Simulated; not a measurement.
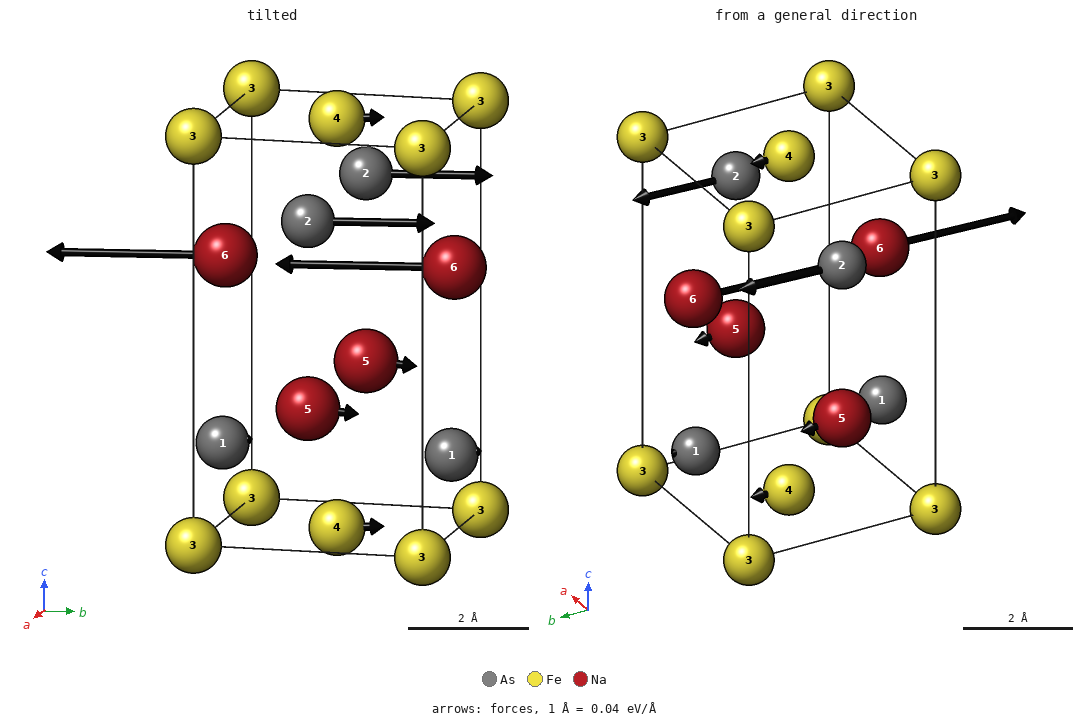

The crystal in a spheres-only representation, seen slightly off an axis and from a general direction. The frame is the simulation cell; atoms at its boundary are shown with their periodic copies. The arrows are the computed forces on the atoms.

System: NaFeAs. Electronic-structure method: DFT PBE, scalar-relativistic, plane waves, PAW. Parameters: a basis cut at 420 eV, k-points on an 8×8×4 grid, Gaussian smearing of 0.05 eV, collinear spins.

Question: Is the structure at a minimum of the energy?

Answer: No. The atoms still feel forces of up to about 0.1 eV/Å, above a usual threshold of 0.01 to 0.03 eV/Å.

Question: Find the atom with the largest force.

Answer: Na6, about 0.1 eV/Å.

Starting structure: a structure listed in the Materials Project. The cell was then strained or its atoms displaced on purpose. It was the input of a calculation with the program.

Run time: the PBE single point behind this (6 atoms in its input) took 31 s of wall time on 4 threads of Arm Neoverse V2, with a peak memory of 0.9 GiB. The host was shared with other jobs. The program was a development build.
